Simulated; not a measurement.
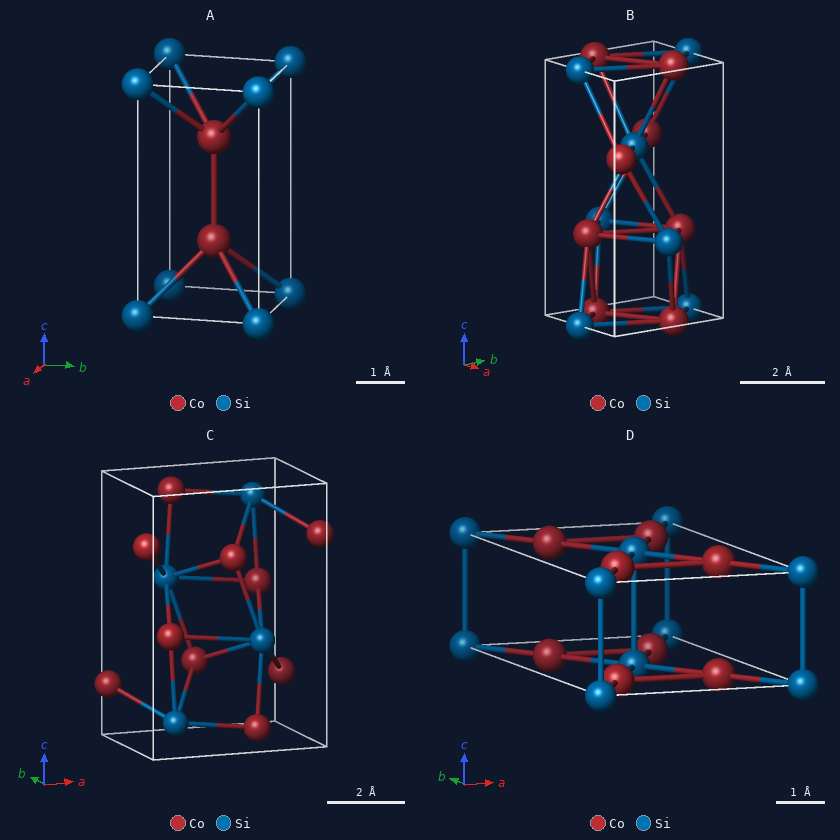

Four structures of Co2Si, each relaxed to rest (conventional cells in solid outline, small ones repeated, each panel with its own scale). Method: DFT PBE, scalar-relativistic, plane waves, PAW, with collinear spins.

**Give the type and space group of each panel.**

A: 3 atoms a cell on a primitive tetragonal lattice, P4/mmm; B: 9 atoms a cell on a primitive hexagonal lattice, P6_422; C: 12 atoms a cell on a primitive orthorhombic lattice, Pnma; D: 6 atoms a cell on a base-centred orthorhombic lattice, Cmmm.

**Which of these is lowest in energy, and how far above it do the others lie?**

C, then B (+189 meV/atom), A (+403 meV/atom) and D (+1060 meV/atom), energies at zero smearing.

**Collect the results in a table.**

| panel | structure | E − E(lowest) (meV/atom) | volume (Å³/atom) | gap (eV) |
| --- | --- | --- | --- | --- |
| C | Pnma | 0 | 10.6 | metal |
| B | P6_422 | 189 | 10.9 | metal |
| A | P4/mmm | 403 | 11.7 | metal |
| D | Cmmm | 1060 | 14.9 | metal |

Some of these may be structure types tried for this composition rather than known phases, and the most stable form need not be among them. Gaps are taken on the k-mesh, the band path or extra points of each run.

Run times: 4 timed runs behind this (inputs of 3 to 12 atoms) took 5 to 7.1 min of wall time each, on 1 to 4 threads of various Arm Neoverse and Intel Xeon processors. Launch command of the longest: `dft run input.yaml --threads 1 --pin off --max-ram 2560MiB --backend cpu --events-out ev --progress --plain --runs-dir out`. The hosts were shared, and the program was a development build.
